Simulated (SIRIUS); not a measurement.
**Energy of ZrN along an even scaling of the cell**

System: ZrN (2 atoms in the cell).
Method: Kohn-Sham DFT of a periodic cell, PBE, dojo-sr-pbe-0.4.1-standard, no spin polarisation (SIRIUS 7.10.0).

The 7 runs differ only in the geometry, by an even scaling of the cell at fixed fractional positions. The structure derives from an entry of the Crystallography Open Database.

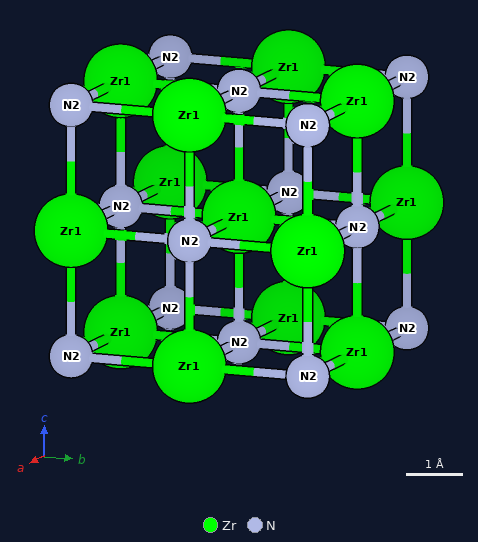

Figure 1. The structure of run 4 (ball-and-stick view of the cell 4 times as large as that of the calculation, set on its symmetry axes, seen slightly off an axis; atoms are numbered from 1 in the order of the input).

### Input of run 4
```
{
  "control": {
    "processing_unit": "cpu",
    "verbosity": 2,
    "num_bands_to_print": 16,
    "print_forces": true,
    "print_stress": true
  },
  "parameters": {
    "electronic_structure_method": "pseudopotential",
    "xc_functionals": ["XC_GGA_X_PBE", "XC_GGA_C_PBE"],
    "gk_cutoff": 9.2,
    "pw_cutoff": 18.4,
    "ngridk": [10, 10, 10],
    "shiftk": [0, 0, 0],
    "smearing": "fermi_dirac",
    "smearing_width": 0.0018374661,
    "num_bands": 16,
    "num_mag_dims": 0,
    "num_dft_iter": 100,
    "energy_tol": 1e-08,
    "density_tol": 1e-06
  },
  "iterative_solver": {
    "type": "davidson",
    "min_tolerance": 1e-10
  },
  "mixer": {
    "type": "anderson",
    "beta": 0.7,
    "max_history": 8
  },
  "settings": {
    "tol_ne": 1e-10
  },
  "unit_cell": {
    "lattice_vectors": [
      [0.0, 0.707106781187, 0.707106781187],
      [0.707106781187, 0.0, 0.707106781187],
      [0.707106781187, 0.707106781187, 0.0]
    ],
    "lattice_vectors_scale": 6.1466955236,
    "atom_coordinate_units": "lattice",
    "atom_types": ["Zr", "N"],
    "atom_files": {
      "N": "N.json",
      "Zr": "Zr.json"
    },
    "atoms": {
      "Zr": [
        [0.5, 0.5, 0.5]
      ],
      "N": [
        [0.0, 0.0, 0.0]
      ]
    }
  }
}
```

Command:
```bash
upf_to_json N.upf
upf_to_json Zr.upf
OMP_NUM_THREADS=1 sirius.scf --input=sirius.json --output=out.json --task=0
```

Lattice vectors (Å) and fractional positions of run 4:
```
   0.000000    2.300000    2.300000
   2.300000    0.000000    2.300000
   2.300000    2.300000    0.000000
Zr  0.500000  0.500000  0.500000
N   0.000000  0.000000  0.000000
```

Run 5 has the same physical settings and fractional positions; its lattice vectors (Å) are:
```
   0.000000    2.315232    2.315232
   2.315232    0.000000    2.315232
   2.315232    2.315232    0.000000
```

### Results, with one run withheld

```csv
run,volume per atom (Å³),"free energy per atom, from the lowest run given (meV)",pressure (GPa)
1,11.437,34.71,16.76
2,11.680,14.20,10.34
3,11.924,2.94,4.57
4,12.167,0.00,−0.62
5,12.410,?,?
6,12.654,15.78,−9.48
7,12.897,33.07,−13.24
```

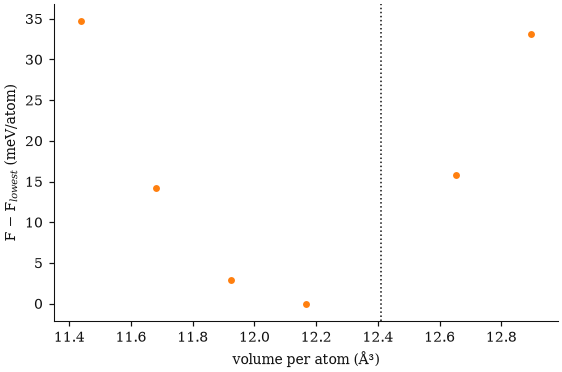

Figure 2. Free energy per atom of the runs given; the dotted line marks run 5.

What should run 5 give?

A cubic polynomial in V^(−2/3) (the Birch–Murnaghan form), fitted to the 6 runs given, misses them by at most 0.02 meV per atom. With x = V^(−2/3) − 0.18965 Å⁻², it reads F = −0.0083027 + 358.46 x + 5.9089e+05 x² + 4.7339e+05 x³ (meV per atom). At run 5 it gives 4.51 meV per atom, and the run itself gives 4.53. The slope of the fit gives a pressure −dF/dV of −5.27 GPa there, and the run prints −5.29 GPa. The fit has its minimum at 12.137 Å³ per atom, where V d²F/dV² gives 248 GPa: the bulk modulus at this level, since symmetry fixes the shape and the positions.

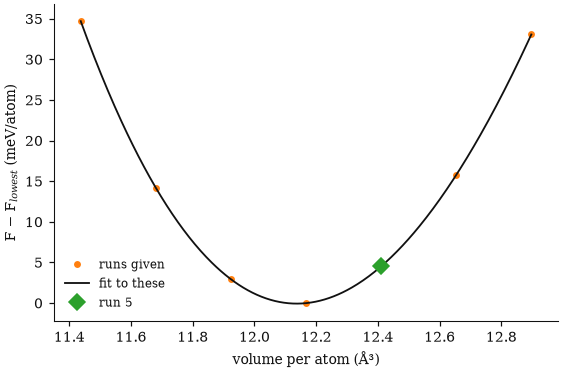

Figure 3. The fit and the withheld run.

### Some lines of the output (run 5)
```
[...]
[find] Efermi                         :       0.63507220
[find] Total energy                   :     -61.12275608 (Ha),    -122.24551216 (Ry)
[find] Free energy (E-TS)             :     -61.12299535 (Ha),    -122.24599071 (Ry)
[find] Efermi                         :       0.63507883
[find] Total energy                   :     -61.12275620 (Ha),    -122.24551241 (Ry)
[find] Free energy (E-TS)             :     -61.12299536 (Ha),    -122.24599073 (Ry)
[find] Efermi                         :       0.63507776
[find] Total energy                   :     -61.12275622 (Ha),    -122.24551244 (Ry)
[find] Efermi                         :       0.63507735
[find] Total energy                   :     -61.12275621 (Ha),    -122.24551242 (Ry)
[find] Efermi                         :       0.63507715
[find] Efermi                         :       0.63507706
[find] Efermi                         :       0.63507703
[find] Efermi                         :       0.63507702
```

Notes: The cell holds an odd number of electrons but the run has no spin polarisation.

Timing: 7 timed runs behind this (PBE single point; inputs of 2 atoms) took 81 to 91 s of wall time each (median 86 s), on one thread of Arm Neoverse N1. The hosts were shared with other jobs.
